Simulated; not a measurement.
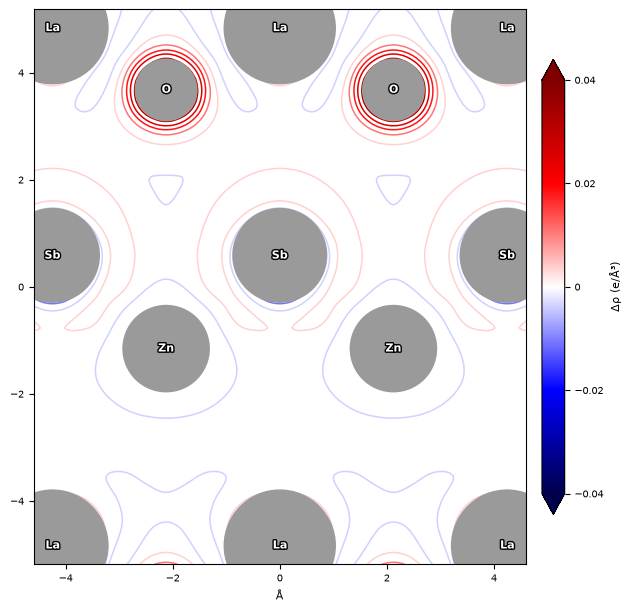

LaZnSbO: difference of two self-consistent densities at the same geometry, ρ(r2SCAN) − ρ(PBEsol), on the (010) plane of the conventional cell. Grey discs cover the cores, where the PAW densities can't be compared. Cores are masked to 1.0 Å (La), 0.8 Å (Zn), 0.9 Å (Sb) and 0.6 Å (O).

Space group P4/nmm. Spin-orbit coupling, left out here, splits and shifts the levels of such heavy elements, by tenths of an eV up to several eV. The cell comes from a database of computed structures, not from a measurement.

Both runs: unnamed code, scalar-relativistic, plane waves and PAW, same cutoff, k-points and PAW files (made with PBE).

How does the change of level move the electrons?

Answer. Against PBEsol, and outside the masked cores, the largest gain lies at the edge of the masked core of O, and the largest loss, 0.010 e/Å³, lies 0.9 Å from a zinc nucleus.
Bader charges are La +1.90, Zn +0.27, Sb −0.86 and O −1.31 e with PBEsol and La +2.01, Zn +0.36, Sb −1.01 and O −1.36 e with r2SCAN.
At this volume the pressure is −4 GPa with PBEsol and −1 GPa with r2SCAN.
The gap on the mesh is closed with PBEsol and 0.26 eV with r2SCAN.

Timing: of two timed runs behind this (inputs of 8 atoms), the shorter took 73 s of wall time and the longer 85 s, on 2 threads of Arm Neoverse N1. Launch command: `dft run input.yaml --threads 2 --pin off --max-ram 4096MiB --backend cpu --events-out ev --progress --plain --runs-dir out`. The hosts were shared with other jobs. The program was a development build.
